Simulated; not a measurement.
Ca$_{3}$PbO: several calculations on one system

### A change

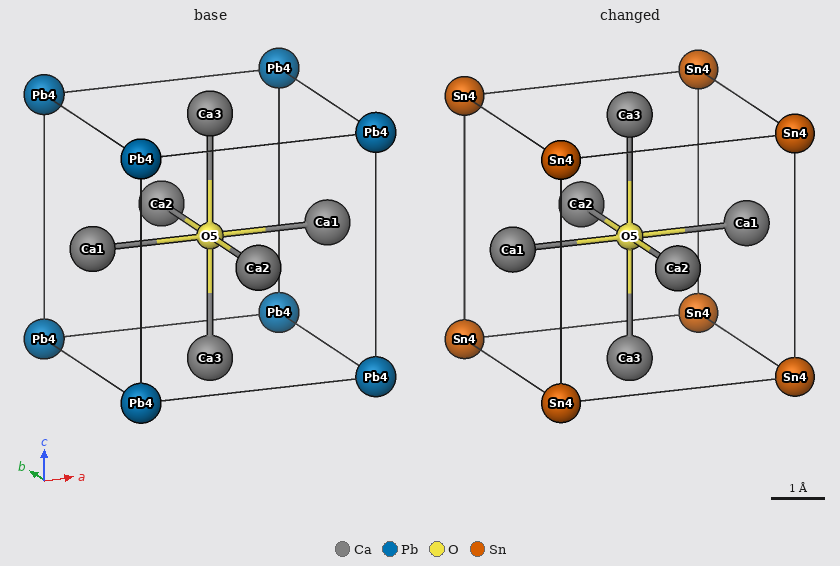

Left: crystalline Ca₃PbO (set up in Pm-3m). Right: the same structure after one change, at the same scale. Style: ball-and-stick. Shown: the cell of the calculation, slightly off an axis.

Computed with DFT r2SCAN, scalar-relativistic, plane waves, PAW. (plane-wave cutoff 500 eV; k-point mesh 8 × 8 × 8; occupations gaussian; smearing width 0.01 eV; no spin polarisation)

Which change leads from the left to the right?

Every lead atom is replaced by tin, which gives Ca$_{3}$SnO. Cell and atoms are relaxed again (to zero pressure within 0.1 GPa, forces under 0.01 eV/Å).

And its effect?

The volume per atom goes from 22.63 to 22.35 Å³. The drawn cell changes as follows: a = b = c 4.837 → 4.817 Å (−0.4 %); the volume changes by −1.2 %. The space group stays Pm-3m (No. 221).

### Scan

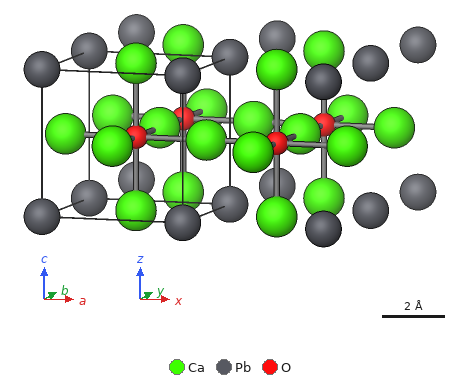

A scan of crystalline Ca₃PbO (Pm-3m): the ratio of the cell's length along [111] to its lengths across, counted as 1 for the reference, is changed at fixed volume (a trigonal path), with the atoms kept at their fractional coordinates. x, y and z are the Cartesian axes of the input. The picture shows the reference cell. A ball-and-stick model of the cell of the calculation, repeated 2 × 2 × 1 with one cell outlined, seen slightly off an axis.

Computed with an electronic-structure code, DFT PBEsol, scalar-relativistic, plane waves, PAW. (plane-wave cutoff 420 eV; k-point mesh 12 × 12 × 12; occupations gaussian; smearing width 0.15 eV; no spin polarisation). Energies (free energies at the smearing named) are counted from the cell as listed in its source, which wasn't relaxed.

```
CELL_PARAMETERS angstrom
4.84700 0.00000 0.00000
0.00000 4.84700 0.00000
0.00000 0.00000 4.84700
ATOMIC_POSITIONS crystal
Ca 0.00000 0.50000 0.50000
Ca 0.50000 0.00000 0.50000
Ca 0.50000 0.50000 0.00000
Pb 0.00000 0.00000 0.00000
O 0.50000 0.50000 0.50000
```

**Predict the energy profile (the relative ratio: 0.50, 0.60, 0.71, 0.85, 0.93, 1.00, 1.08, 1.20, 1.41, 1.70, 2.00).**

```tsv
axial ratio over its reference value	energy change (meV/atom)
0.50	1059
0.60	848
0.71	484
0.85	121
0.93	25
1.00	0
1.08	28
1.20	156
1.41	543
1.70	1277
2.00	2153
```

Of the computed points the lowest is at the relative ratio 1.00, 0 meV/atom. At the ends of the scan the energy is 1059 meV/atom (0.50) and 2153 meV/atom (2.00). The unrelaxed reference is under a pressure of −1.6 GPa. The distortion takes the space group from Pm-3m to R-3m. At the relative ratio 2.00 the cell of the drawing goes a 4.847 → 5.441 Å, b 4.847 → 5.441 Å, c 4.847 → 5.441 Å, α 90.0° → 60.0°, β 90.0° → 60.0°, γ 90.0° → 60.0°.

The computed profile:

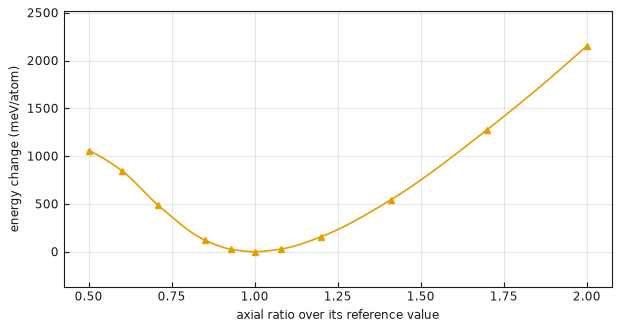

### Scan

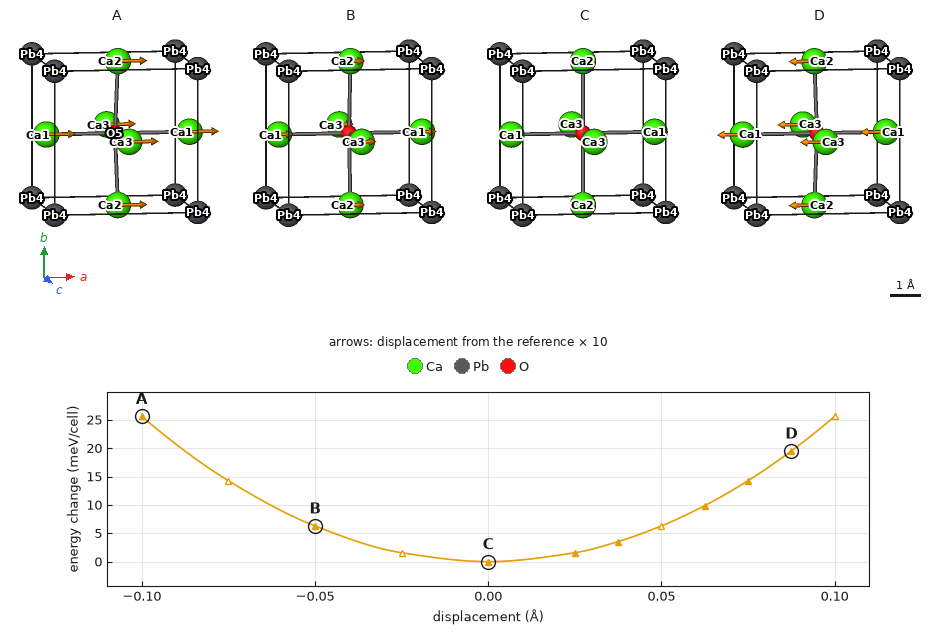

A scan of crystalline Ca₃PbO (Pm-3m): the whole Ca sublattice is shifted rigidly, towards the nearest copy of atom 5 (O) at 2.424 Å, all else fixed. The lettered frames are marked on the plot. Hollow markers are points alike by symmetry, not computed again. A ball-and-stick model of the cell of the calculation, seen along the c axis, with a slight tilt. Orange arrows: displacements from the reference.

Level of theory: DFT PBEsol, scalar-relativistic, plane waves, PAW. Set-up: plane-wave cutoff 420 eV; k-point mesh 10 × 10 × 10; occupations gaussian; smearing width 0.15 eV; no spin polarisation. Energies (free energies at the smearing named) are counted from the cell as listed in its source, which wasn't relaxed.

Read off the main features of the energy profile.

Answer. Of the computed points the lowest is at the displacement 0.00 Å, 0.0 meV/cell. The end points stand at 25.6 meV/cell (−0.10 Å) and 25.6 meV/cell (0.10 Å). The curvature at zero is about 5 eV/Å² per cell. The well is symmetric. At the highest point the shortest interatomic distance is 2.32 Å, against 2.42 Å in the reference. The distortion takes the space group from Pm-3m to P4mm.

Wall times with 5 atoms in the input, where recorded: PBEsol single point (19 runs), 9.8 to 51 s each on one thread; r2SCAN cell relaxation (2 runs), 17 to 50 s each on 1 to 2 threads. They ran on Arm Neoverse V2 or Intel Xeon 6975P-C (Granite Rapids). Launch command of the longest: `dft run input.yaml --threads 1 --pin off --max-ram 2560MiB --backend cpu --events-out ev --progress --plain --runs-dir out`. This isn't a like-for-like benchmark. The hosts were shared, and the program was a development build.
